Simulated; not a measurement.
System: Ge (space group I4_1/amd).

How it was computed, with an electronic-structure code: plane-wave DFT, no spin polarisation; energies at scaled volumes of the given cell, shape and fractions fixed, counted from the fit's minimum, third-order Birch-Murnaghan fit. All runs: no spin polarisation.

```json
{"setting": "k mesh", "value": "6×6×6"}
{"setting": "occupations", "value": "Fermi–Dirac"}
{"setting": "smearing width", "value": "0.05 eV"}
{"setting": "potentials", "value": "built-in PAW"}
{"setting": "wave cutoff", "value": "420 eV"}
{"setting": "density cutoff", "value": "1680 eV"}
```

Describe the result: the energy against volume, with one curve for each functional. The cases: PBE0; HSE06.

The fitted equilibrium volumes, smallest first, are PBE0 18.461, HSE06 18.525 Å³/atom. The fitted bulk moduli, smallest first, are HSE06 80.3, PBE0 82.8 GPa.

PBE0:
```json
{"volume (Å³/atom)": "17.41", "energy (meV/atom)": "17.07"}
{"volume (Å³/atom)": "17.78", "energy (meV/atom)": "6.90"}
{"volume (Å³/atom)": "18.15", "energy (meV/atom)": "1.36"}
{"volume (Å³/atom)": "18.52", "energy (meV/atom)": "0.05"}
{"volume (Å³/atom)": "18.89", "energy (meV/atom)": "2.52"}
{"volume (Å³/atom)": "19.27", "energy (meV/atom)": "8.39"}
{"volume (Å³/atom)": "19.64", "energy (meV/atom)": "17.27"}
```

HSE06:
```json
{"volume (Å³/atom)": "17.41", "energy (meV/atom)": "18.78"}
{"volume (Å³/atom)": "17.78", "energy (meV/atom)": "8.04"}
{"volume (Å³/atom)": "18.15", "energy (meV/atom)": "1.94"}
{"volume (Å³/atom)": "18.52", "energy (meV/atom)": "0.00"}
{"volume (Å³/atom)": "18.89", "energy (meV/atom)": "1.78"}
{"volume (Å³/atom)": "19.27", "energy (meV/atom)": "6.89"}
{"volume (Å³/atom)": "19.64", "energy (meV/atom)": "14.97"}
```

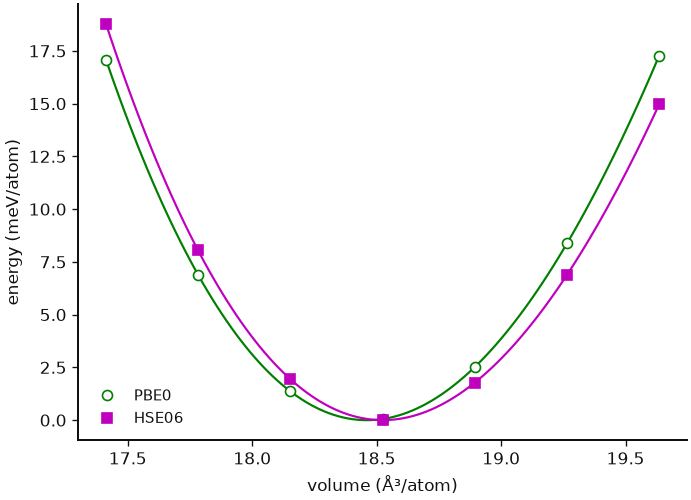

Keep in mind: coarse k mesh; the atomic fractions, and in a volume scan the shape, are frozen while scaling, which makes layered, chain and framework solids too stiff.

Wall time of the runs with 2 atoms in the input: HSE06 single point (7 runs), 15 to 24 s each on one NVIDIA H100 GPU, with 2 threads; PBE0 single point (7 runs), 17 to 47 s each on one NVIDIA H100 GPU, with 2 threads; HSE06 equation of state, 2.2 min on 2 threads; PBE0 equation of state, 2.8 min on 2 threads. They ran on 2 threads of AMD EPYC 7R13 (Zen 3), plus one NVIDIA H100 GPU for 14 of the runs. Each time covers all that its run computed. The hosts were shared with other jobs. The program was a development build.
